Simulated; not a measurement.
## Electronic structure of Rb₂O in real space

Input file:

```
crystal:
  lattice:
    - [0.0, 3.37, 3.37]
    - [3.37, 0.0, 3.37]
    - [3.37, 3.37, 0.0]
  atoms:
    - { symbol: Rb, position: [0.25, 0.25, 0.25] }
    - { symbol: Rb, position: [0.75, 0.75, 0.75] }
    - { symbol: O, position: [0.0, 0.0, 0.0] }
basis:
  ecutwfc: 420
kpoints:
  mp_grid: { grid: [8, 8, 8] }
hamiltonian:
  xc: pbe
scf:
  occupations: { method: gaussian, width: 0.02 }
output:
  forces: true
  stress: true
  eigenvalues: true
  write_density: true
  write_potential: true
  elf: true
  volumetric_format: npy
relax:
  adjacent_minimum: "off"
  f_tol: 0.005
  max_steps: 80
  cell: { stress_tol: 0.05 }
```

Command:

```sh
dft run input.yaml --threads 4 --pin off --max-ram 11264MiB --backend cpu --events-out ev --progress --plain --runs-dir out
```

Below, planes, directions and counts refer to the conventional cell (a = 6.87 Å, b = 6.87 Å, c = 6.87 Å, α = 90.00°, β = 90.00°, γ = 90.00°).

The fields are those of the relaxed geometry.

Space group Fm-3m.

The calculation used an electronic-structure code, DFT PBE, scalar-relativistic, plane waves, PAW.

In a PAW calculation such maps are meaningful between the atoms, not at the nuclei.

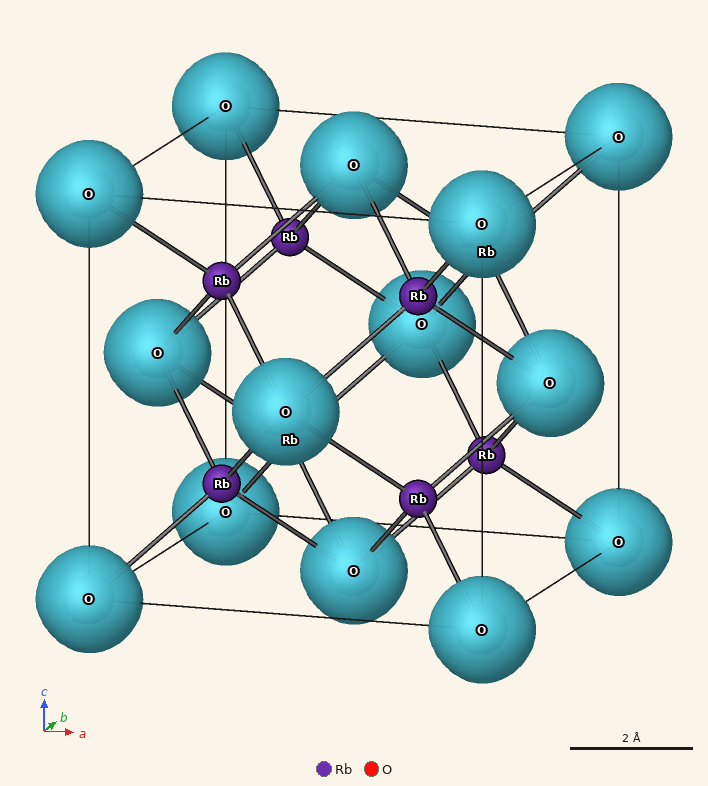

Figure 1. Isosurface of the electron localisation function at 0.75 (cyan), seen slightly off an axis. Only the valence region is drawn (cores and ρ < 0.01 e/Å³ removed). Sticks mark near contacts.

Identify the bonds, lone pairs and shells in this picture.

Answer. The ELF exceeds this value in four regions wrapped around O (the valence shell of each), counted in one cell of 12 atoms. Any copies at cell faces, edges or corners count once. Along the contacts the grid gives the following. Rb–O (2.97 Å): the ELF is about 0.05 at the midpoint; a closed-shell, largely ionic contact.

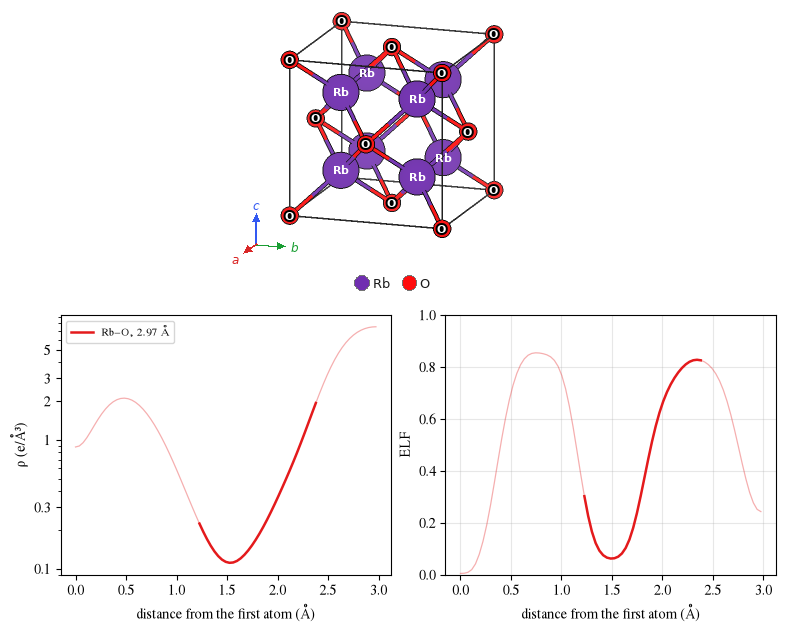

Figure 2. Valence pseudo-density and electron localisation function along straight lines between neighbouring atoms. Thin, pale parts lie inside the atomic spheres. The structure is drawn too.

What can be read from the curves?

Answer. Rb–O (2.97 Å): ρ at the midpoint is about 0.11 e/Å³; the ELF is about 0.05 at the midpoint (an ionic contact with no shared pair).

Metal or insulator at this level of theory?

Answer. It is gapped, with a Kohn–Sham gap of 1.3 eV on the k-point mesh, an upper bound to the gap of this method.

Timing: a run of the PBE cell relaxation behind this (3 atoms in its input) took 4.8 s (wall time) on 4 threads of Arm Neoverse V1, with a peak memory of 0.37 GiB. The host was shared, so the time is rough. The program was a development build.
